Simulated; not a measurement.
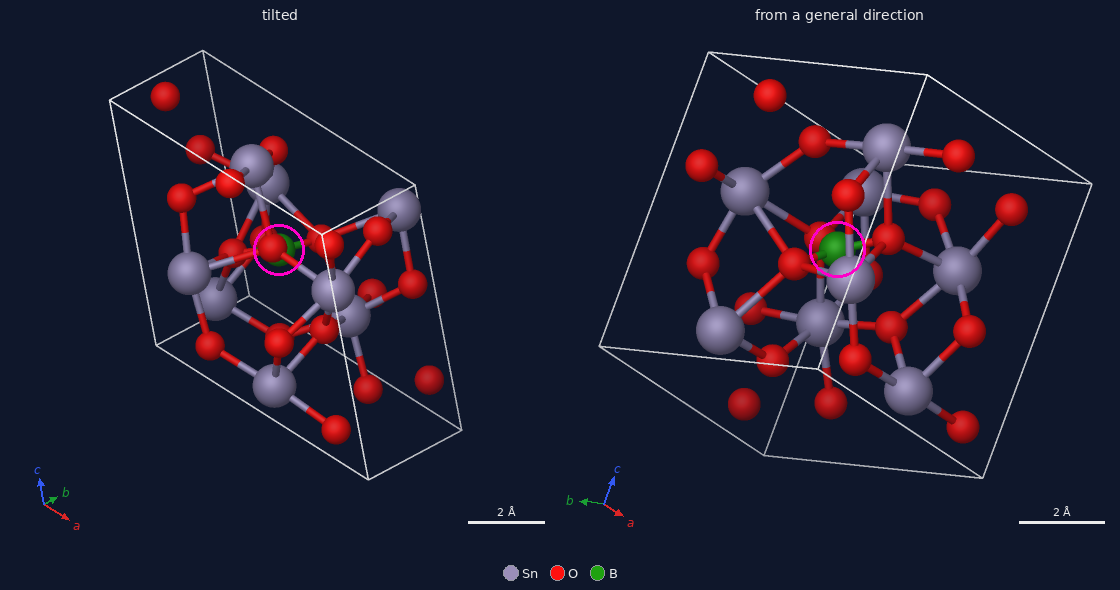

The crystal in a ball-and-stick representation, seen slightly off an axis and from a general direction. Atoms at the boundary of the supercell (the box) are drawn once for each face, edge or corner they touch. The host is SnO$_{2}$, in a cell of 24 sites, and the cell carries a charge of +1. A ring marks the defect's site.

Spot the defect.

Answer. An interstitial boron atom. It is bonded to three O in a distorted trigonal planar arrangement at about 1.4 Å.

The atoms were relaxed in the host's cell with DFT PBE, scalar-relativistic, plane waves, PAW.

Cost: the PBE relaxation behind this (25 atoms in its input) took 3.1 min of wall time on 4 threads of Arm Neoverse V2, with a peak memory of 1.3 GiB. The machine was shared, so the time is rough. The program was a development build.
